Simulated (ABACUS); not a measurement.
System: zincblende GaSb, space group F-43m (No. 216), 2 atoms in the primitive cell. The cell is scaled uniformly. Computed with ABACUS 3.10.1: BLYP, PseudoDojo NC SR 0.4.1 PBE standard, no spin polarisation, no spin-orbit coupling, 6×6×6 k mesh, 1102 eV cutoff, Fermi-Dirac smearing of 0.05 eV.

At 29.20 Å³/atom the lowest conduction levels at the points plotted lie −0.35 eV (Γ), 0.32 eV (L) and 1.01 eV (X) above the valence top at Γ.

Q: How does each level move from 26.91 Å³/atom to 30.34 Å³/atom?

A: Γ falls by 0.86 eV, L falls by 0.26 eV and X rises by 0.10 eV. Straight lines against ln V have slopes of −7.2 eV at Γ, −2.1 eV at L and +0.8 eV at X. The lowest is the one at Γ, over the whole range.

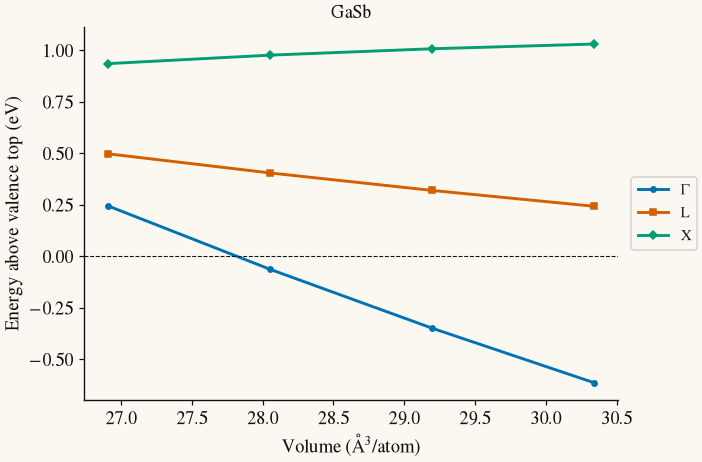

Lowest conduction level at each named k point, counted from the valence-band top at Γ. A negative value at Γ means that the s-like level, then filled, lies under the p-like triplet: the bands are inverted and there is no gap.

```csv
volume,Γ (eV),L (eV),X (eV)
26.91 Å³/atom,0.24,0.50,0.93
28.05 Å³/atom,−0.06,0.40,0.98
29.20 Å³/atom,−0.35,0.32,1.01
30.34 Å³/atom,−0.61,0.24,1.03
```

The potentials were made for another functional. Spin-orbit coupling is left out, which matters for Sb. LDA, GGA and most meta-GGA functionals understate gaps. Measured GaSb has a positive gap at its own volume; this functional understates it.

Cost: 4 timed runs behind this (BLYP equation of state; inputs of 2 atoms) took 4.1 to 5.1 s of wall time each, on 4 MPI ranks of Intel Xeon 6975P-C (Granite Rapids). Launch command: `OMP_NUM_THREADS=1 mpirun -np 4 abacus > log`. The hosts were shared with other jobs.
